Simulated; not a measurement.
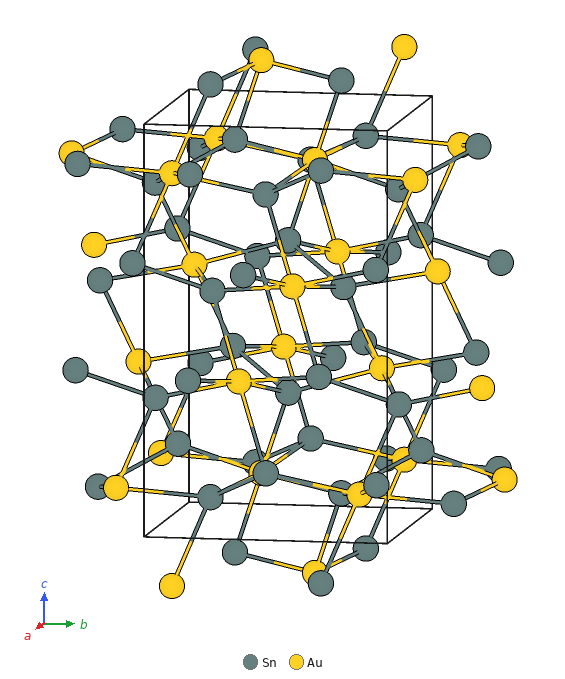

This ball-and-stick model is shown slightly off an axis. The wireframe shows the conventional unit cell. The bonded neighbours beyond the faces are included.

Sn2Au, space group Pbca (No. 61), a = 7.037 Å, b = 7.179 Å, c = 12.097 Å, α = 90.00°, β = 90.00°, γ = 90.00°. The cell started as a structure as deposited in the Crystallography Open Database. Earlier steps of the study may have refined or changed the cell and positions. A calculation with the program used it as input.

This one geometry was computed with an electronic-structure code (DFT, plane waves, PAW) at three levels of theory: PBE, LDA and r2SCAN.

Question: Which level gives the highest pressure at this volume, and what does that say about its equilibrium volume?

Answer: Highest: PBE (0.0 GPa), which points to the largest equilibrium volume. Lowest, with the smallest volume: LDA (-5.7 GPa). Levels within 0.5 GPa of each other can't be told apart.

Question: How does the band gap change with the level of theory?

Answer: All levels give a metal.

Question: Collect the results in a table.

Answer:
| level | cutoff (eV) | k-mesh of the run's cell | gap (eV) | pressure (GPa) |
| --- | --- | --- | --- | --- |
| PBE | 420 | 6×6×4 | metal | 0.0 |
| LDA | 420 | 6×6×4 | metal | -5.7 |
| r2SCAN | 500 | 6×6×4 | metal | -2.4 |

Gaps are taken on the k-mesh, the band path or extra points of each run.

Wall time of the runs with 24 atoms in the input: LDA single point, 10 min; PBE single point, 10 min; r2SCAN single point, 15 min. They ran on 4 threads of Intel Xeon at 2.7 GHz. Launch command: `dft run input.yaml --threads 4 --pin off --max-ram 10240MiB --backend cpu --events-out ev --progress --plain --runs-dir out`. This isn't a like-for-like benchmark. The hosts were shared, and the program was a development build.
